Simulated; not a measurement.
# LiBr: a listed cell, distorted in several ways

A set of self-consistent runs on LiBr under moves of single atoms, swapped elements, distortions that keep the symmetry, to map its energy surface near the listed cell.

The COD entry's cell or inner coordinates are ideal or old and differ from later refinements, so a difference from it is no clean test against experiment.

Method: DFT PBE, scalar-relativistic, plane waves, PAW.

1 further run of the same task is left out (set aside as unsound or not needed).

## (1) The structure to begin with

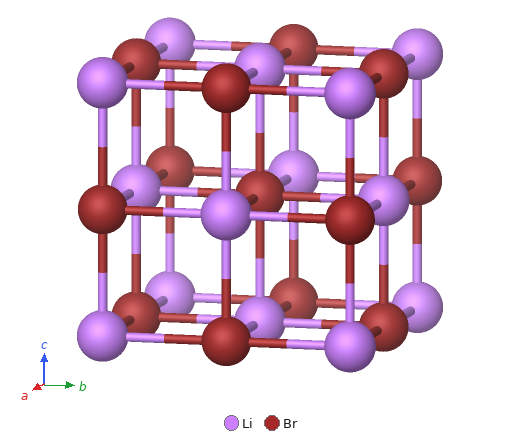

Start, viewed slightly off an axis; lithium purple, bromine red. Atoms on the faces are drawn again on the opposite ones. The cell drawn here is the conventional one.

Structure file:

```
CELL_PARAMETERS angstrom
0.00000 2.74450 2.74450
2.74450 0.00000 2.74450
2.74450 2.74450 0.00000
ATOMIC_POSITIONS crystal
Li 0.00000 0.00000 0.00000
Br 0.50000 0.50000 0.50000
```

The structure comes from the Crystallography Open Database.

## (2) Substitution of an element, cell strained: Li → K, first probe

Against the listed cell: K takes all sites of Li, and lengths are scaled by 1.181 as a first guess of the size; strain xx, yy, zz, yz, xz, xy = +0.3, +0.3, +0.3, +0.0, +0.0, +0.0 %.

input.yaml

```yaml
crystal:
  lattice:
    - [0.0, 3.2537129807, 3.2537129807]
    - [3.2537129807, 0.0, 3.2537129807]
    - [3.2537129807, 3.2537129807, 0.0]
  atoms:
    - { symbol: K, position: [0.0, 0.0, 0.0] }
    - { symbol: Br, position: [0.5, 0.5, 0.5] }
basis:
  ecutwfc: 420
kpoints:
  mp_grid: { grid: [6, 6, 6] }
hamiltonian:
  xc: pbe
scf:
  occupations: { method: gaussian, width: 0.1 }
output:
  forces: true
  stress: true
  eigenvalues: true
```

On the command line:

```sh
dft run input.yaml --threads 1 --pin off --max-ram 1331MiB --backend cpu --events-out ev --progress --plain --runs-dir out
```

The program printed, cut to the lines that bear on the results:

```text
Warning: RAYON_NUM_THREADS=1 ignored (pool sized by the plan → 1); use --threads N
[...]
Pseudopotentials: kind: paw
Pseudopotential: K, paw, valence charge 9, recommended cutoff 420 eV (normal), K.paw
Pseudopotential: Br, paw, valence charge 7, recommended cutoff 420 eV (normal), Br.paw
Functional definition: PBE
[...]
Crystal: 2 atoms, lattice volume = 68.892 Å³
Basis set: ecut = 420 eV, 1363 PW (Γ), exchange–correlation on 64×64×64 points (8 copies of the dense FFT grid, shifted against one another)
Bands: 12, of which v1, the nominal top of the filled ones, is band 8 counted from 1 (7 counted from 0)
Symmetry: 48 space group operations
Space group: Fm-3m (ITA 225), of the structure as read, at distance tolerance 4.1e-5 Å
k-points: 16 of 216
[...]
SCF iter   1: F=—  HF=-4324.476288 eV  |F-HF|=—  |Δ(HF+E_count)|=         —  Δρ=1.59e-4  dr2=1.20e-5  ethr=1.77e-3  ⟨swp⟩=6.2  Hψ=1241  notcnv=0
[...]
SCF iter   6: F=-4324.476142 eV  HF=-4324.476142 eV  |F-HF|=8.32e-9  |Δ(HF+E_count)|=   1.27e-9  Δρ=3.09e-6  dr2=1.12e-8  ethr=6.25e-10  ⟨swp⟩=6.1  Hψ=978  notcnv=0
[...]
SCF converged after 6 iterations
Free energy (F): -4324.476142 eV
[...]
E sigma→0 (E₀):  -4324.476142 eV
Fermi energy:    3.642074 eV
[...]
--- Forces (eV/Å), atoms counted from 1 ---
  atom   1  K     -0.00000000     0.00000000     0.00000000
  atom   2  Br     0.00000000    -0.00000000     0.00000000
[...]
--- Stress (GPa, compression-positive) ---
        1.503047       0.000000      -0.000000
       -0.000000       1.503047      -0.000000
        0.000000       0.000000       1.503047
  P = ⅓ Tr σ = 1.5030 GPa (15.030 kbar)
--- Band table (eV; the first three rows and the last of 16) ---
  k-point 0: bands = ["-26.3237", "-10.9812", "-9.8049", "-9.8049", "-9.8049", "1.3646", "1.3646", "1.3646", "5.9171", "8.9746", "8.9746", "8.9747"]
[...]
```

It took 3.1 s on 1 thread of an x86-64 CPU, shared host; peak memory 0.31 GiB.

## (3) One element swapped, cell strained: Li → K

Edit input.yaml of step 2 so:

```diff
@@ -15,3 +15,3 @@
 scf:
-  occupations: { method: gaussian, width: 0.1 }
+  occupations: { method: gaussian, width: 0.02 }
 output:
```

On the command line:

```sh
dft run input.yaml --threads 1 --pin off --max-ram 1331MiB --backend cpu --events-out ev --progress --plain --runs-dir out
```

The program printed, cut to the lines that bear on the results:

```text
Warning: RAYON_NUM_THREADS=1 ignored (pool sized by the plan → 1); use --threads N
[...]
[... 4 set-up lines as earlier in the session ...]
[...]
Crystal: 2 atoms, lattice volume = 68.892 Å³
Basis set: ecut = 420 eV, 1363 PW (Γ), exchange–correlation on 64×64×64 points (8 copies of the dense FFT grid, shifted against one another)
Bands: 12, of which v1, the nominal top of the filled ones, is band 8 counted from 1 (7 counted from 0)
[... 2 set-up lines as earlier in the session ...]
k-points: 16 of 216
[...]
SCF iter   1: F=—  HF=-4324.476290 eV  |F-HF|=—  |Δ(HF+E_count)|=         —  Δρ=1.62e-4  dr2=1.19e-5  ethr=1.77e-3  ⟨swp⟩=7.0  Hψ=1354  notcnv=0
[...]
SCF iter   6: F=-4324.476142 eV  HF=-4324.476142 eV  |F-HF|=1.70e-8  |Δ(HF+E_count)|=   3.59e-8  Δρ=4.30e-6  dr2=2.15e-8  ethr=6.25e-10  ⟨swp⟩=5.0  Hψ=805  notcnv=0
[...]
SCF converged after 6 iterations
Free energy (F): -4324.476142 eV
[...]
E sigma→0 (E₀):  -4324.476142 eV
Fermi energy:    3.640895 eV
[...]
--- Forces (eV/Å), atoms counted from 1 ---
  atom   1  K     -0.00000000     0.00000000     0.00000000
  atom   2  Br     0.00000000     0.00000000     0.00000000
[...]
--- Stress (GPa, compression-positive) ---
        1.503026       0.000000      -0.000000
       -0.000000       1.503026      -0.000000
        0.000000       0.000000       1.503026
  P = ⅓ Tr σ = 1.5030 GPa (15.030 kbar)
--- Band table (eV; the first three rows and the last of 16) ---
  k-point 0: bands = ["-26.3237", "-10.9812", "-9.8049", "-9.8049", "-9.8049", "1.3646", "1.3646", "1.3646", "5.9171", "8.9746", "8.9746", "8.9746"]
[...]
```

Wall time 3.4 s (1 thread of an x86-64 CPU, shared host); peak memory 0.31 GiB.

## (4) A single atom displaced

Against the listed cell: atom 1 (Li) moved by 0.09 Å.

input.yaml

```yaml
crystal:
  lattice:
    - [0.0, 2.7445, 2.7445]
    - [2.7445, 0.0, 2.7445]
    - [2.7445, 2.7445, 0.0]
  atoms:
    - { symbol: Li, position: [-0.0025341592, 0.0199107306, -0.0248369466] }
    - { symbol: Br, position: [0.5, 0.5, 0.5] }
basis:
  ecutwfc: 420
kpoints:
  mp_grid: { grid: [8, 8, 8] }
hamiltonian:
  xc: pbe
scf:
  occupations: { method: gaussian, width: 0.02 }
output:
  forces: true
  stress: true
  eigenvalues: true
```

On the command line:

```sh
dft run input.yaml --threads 1 --pin off --max-ram 1331MiB --backend cpu --events-out ev --progress --plain --runs-dir out
```

The program printed, cut to the lines that bear on the results:

```text
Warning: RAYON_NUM_THREADS=1 ignored (pool sized by the plan → 1); use --threads N
[...]
[... 1 set-up line as earlier in the session ...]
Pseudopotential: Li, paw, valence charge 3, recommended cutoff 420 eV (normal), Li.paw
[... 2 set-up lines as earlier in the session ...]
[...]
Crystal: 2 atoms, lattice volume = 41.345 Å³
Basis set: ecut = 420 eV, 869 PW (Γ), exchange–correlation on 54×54×54 points (8 copies of the dense FFT grid, shifted against one another)
Bands: 9, of which v1, the nominal top of the filled ones, is band 5 counted from 1 (4 counted from 0)
Symmetry: 1 space group operations
Space group: P1 (ITA 1), of the structure as read, at distance tolerance 3.5e-5 Å
k-points: 260 of 512 (time reversal used)
[...]
SCF iter   1: F=—  HF=-2990.956778 eV  |F-HF|=—  |Δ(HF+E_count)|=         —  Δρ=3.61e-4  dr2=8.49e-5  ethr=1.77e-3  ⟨swp⟩=7.3  Hψ=17933  notcnv=0
[...]
SCF iter   6: F=-2990.956808 eV  HF=-2990.956808 eV  |F-HF|=1.50e-10  |Δ(HF+E_count)|=   3.06e-9  Δρ=4.67e-7  dr2=4.13e-11  ethr=4.88e-11  ⟨swp⟩=2.0  Hψ=7649  notcnv=0
[...]
SCF converged after 6 iterations
Free energy (F): -2990.956808 eV
[...]
E sigma→0 (E₀):  -2990.956808 eV
Fermi energy:    4.582187 eV
[...]
--- Forces (eV/Å), atoms counted from 1 ---
  atom   1  Li     0.00683689     0.04087454    -0.02481642
  atom   2  Br    -0.00683738    -0.04087445     0.02481564
[...]
--- Stress (GPa, compression-positive) ---
        0.307764      -0.000906       0.000526
       -0.000906       0.471478       0.003361
        0.000526       0.003361       0.370101
  P = ⅓ Tr σ = 0.3831 GPa (3.831 kbar)
--- Band table (eV; the first three rows and the last of 260) ---
  k-point 0: bands = ["-42.2725", "-11.3583", "2.0901", "2.0978", "2.1002", "7.0642", "12.5695", "12.5795", "12.6161"]
[...]
```

It took 19 s on 1 thread of an x86-64 CPU, shared host; peak memory 0.43 GiB.

## (5) A change within the space group

What differs from the listed cell: strain xx, yy, zz, yz, xz, xy = +2.3, +2.3, +2.3, +0.0, +0.0, +0.0 %.

input.yaml

```yaml
crystal:
  lattice:
    - [0.0, 2.807431385, 2.807431385]
    - [2.807431385, 0.0, 2.807431385]
    - [2.807431385, 2.807431385, 0.0]
  atoms:
    - { symbol: Li, position: [0.0, 0.0, 0.0] }
    - { symbol: Br, position: [0.5, 0.5, 0.5] }
basis:
  ecutwfc: 420
kpoints:
  mp_grid: { grid: [8, 8, 8] }
hamiltonian:
  xc: pbe
scf:
  occupations: { method: gaussian, width: 0.02 }
output:
  forces: true
  stress: true
  eigenvalues: true
  populations: true
```

On the command line:

```sh
dft run input.yaml --threads 1 --pin off --max-ram 1331MiB --backend cpu --events-out ev --progress --plain --runs-dir out
```

The program printed, cut to the lines that bear on the results:

```text
Warning: RAYON_NUM_THREADS=1 ignored (pool sized by the plan → 1); use --threads N
[...]
[... 4 set-up lines as earlier in the session ...]
[...]
Crystal: 2 atoms, lattice volume = 44.255 Å³
Basis set: ecut = 420 eV, 893 PW (Γ), exchange–correlation on 54×54×54 points (8 copies of the dense FFT grid, shifted against one another)
Bands: 9, of which v1, the nominal top of the filled ones, is band 5 counted from 1 (4 counted from 0)
[... 1 set-up line as earlier in the session ...]
Space group: Fm-3m (ITA 225), of the structure as read, at distance tolerance 3.5e-5 Å
k-points: 29 of 512
[...]
SCF iter   1: F=—  HF=-2990.949343 eV  |F-HF|=—  |Δ(HF+E_count)|=         —  Δρ=3.89e-4  dr2=1.12e-4  ethr=1.77e-3  ⟨swp⟩=7.2  Hψ=1982  notcnv=0
[...]
SCF iter   6: F=-2990.949344 eV  HF=-2990.949344 eV  |F-HF|=1.04e-9  |Δ(HF+E_count)|=   4.09e-8  Δρ=1.50e-6  dr2=1.55e-9  ethr=1.00e-9  ⟨swp⟩=4.6  Hψ=869  notcnv=0
[...]
SCF converged after 6 iterations
Free energy (F): -2990.949344 eV
[...]
E sigma→0 (E₀):  -2990.949344 eV
Fermi energy:    3.868959 eV
[...]
--- Forces (eV/Å), atoms counted from 1 ---
  atom   1  Li    -0.00000000     0.00000000    -0.00000000
  atom   2  Br     0.00000000    -0.00000000     0.00000000
[...]
--- Stress (GPa, compression-positive) ---
       -1.275145       0.000000       0.000000
        0.000000      -1.275145       0.000000
        0.000000      -0.000000      -1.275145
  P = ⅓ Tr σ = -1.2751 GPa (-12.751 kbar)
--- Band table (eV; the first three rows and the last of 29) ---
  k-point 0: bands = ["-42.9646", "-11.7100", "1.5261", "1.5261", "1.5261", "6.2118", "11.9843", "11.9843", "11.9843"]
[...]
--- Löwdin populations: 2 sites ---
  site symbol       q [e]
     0     Li      2.3734
     1     Br      7.5642
  spilling = 0.006237 (of n_electrons = 10.000000)
```

Run time: 3 s. Hardware: 1 thread of an x86-64 CPU, shared host; peak memory 0.3 GiB.

Per atom:

```csv
atom,Löwdin electrons
Li1,2.37
Br2,7.56
```

## (6) Results

| step | case | energy (meV/atom) | pressure (GPa) | largest force (eV/Å) | gap on the mesh (eV) |
| --- | --- | --- | --- | --- | --- |
| 3 | one element swapped, cell strained: Li → K | n/a | 1.5 | 0.00 | 4.55 |
| 4 | a single atom displaced | +0.0 | 0.4 | 0.05 | 4.96 |
| 5 | a change within the space group | +3.7 | -1.3 | 0.00 | 4.69 |

Energies are counted from step 4, with the smearing taken to zero. Other atoms or functionals have another zero of energy (n/a). 

What this shows: Among the distorted cells of the listed formula and level the gap runs from 4.69 eV to 4.96 eV.

These are semilocal Kohn-Sham gaps, which aren't the measured quantity. Such gaps usually fall short of the measured ones.
